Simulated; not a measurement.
Read the following structure.

```xyz
12
Lattice="4.5976 0.0000 0.0000 0.0000 7.5667 0.0000 0.0000 0.0000 24.2905" Properties=species:S:1:pos:R:3 pbc="T T T"
In    0.0021    3.4904    8.1607
Sb    0.0021    0.9256    7.1659
Sb    2.3009    4.9578    8.8562
In    2.3007    0.3044    8.7130
In    2.3005    3.9604   11.5314
Sb    2.3022    1.1172   11.4291
Sb    0.0019    4.9003   12.8613
In    0.0036    0.1766   12.7586
In    0.0034    4.0876   15.5776
Sb    0.0032    1.1743   15.4336
Sb    2.3020    4.7089   17.1246
In    2.3020    7.2736   16.1295
```

> Characterise the structure given above.

It has the composition InSb. Content of the cell: 6 In, 6 Sb (Z = 6). In takes three kinds of site: two a cell with three Sb in a distorted trigonal planar arrangement at 2.75 to 2.81 Å; two a cell with four Sb in a distorted tetrahedral arrangement at 2.84 to 2.92 Å; two a cell with four Sb in a tetrahedral arrangement at 2.82 to 2.86 Å. Sb takes three kinds of site: two a cell with three In in a trigonal pyramidal arrangement at 2.75 to 2.84 Å; two a cell with four In in a distorted tetrahedral arrangement at 2.81 to 2.92 Å; two a cell with four In in a tetrahedral arrangement at 2.82 to 2.84 Å. The bonds build InSb layers parallel to (001).

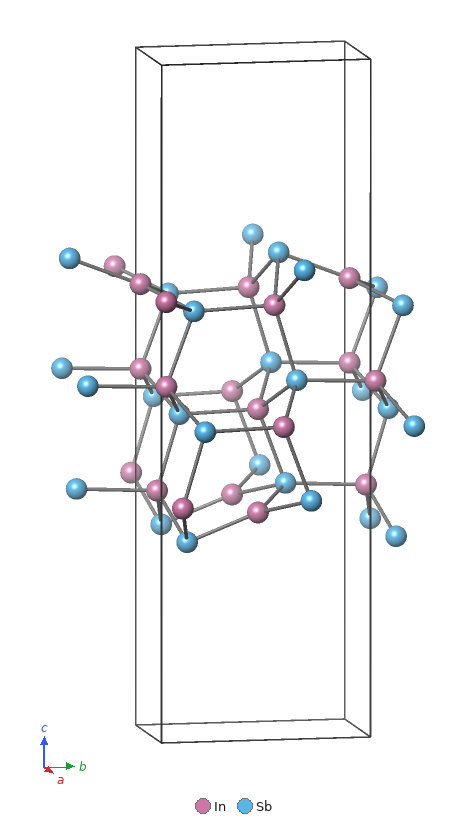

The image is a ball-and-stick drawing of a crystal, viewed slightly off an axis. The wireframe shows the simulation cell. Bonded atoms from the next cells complete the picture.

The structure comes from a structure listed in the Materials Project, from which, or from its relaxed cell, a slab was cut. The atoms were relaxed in a fixed cell with DFT PBEsol, scalar-relativistic, plane waves, PAW.

Time and hardware: the PBEsol relaxation behind this (12 atoms in its input) took 66 min (wall time) on one thread of Arm Neoverse N1, with a peak memory of 1.7 GiB. Command: `dft run input.yaml --threads 1 --pin off --max-ram 2560MiB --backend cpu --events-out ev --progress --plain --runs-dir out`. The host was shared, and the program was a development build.
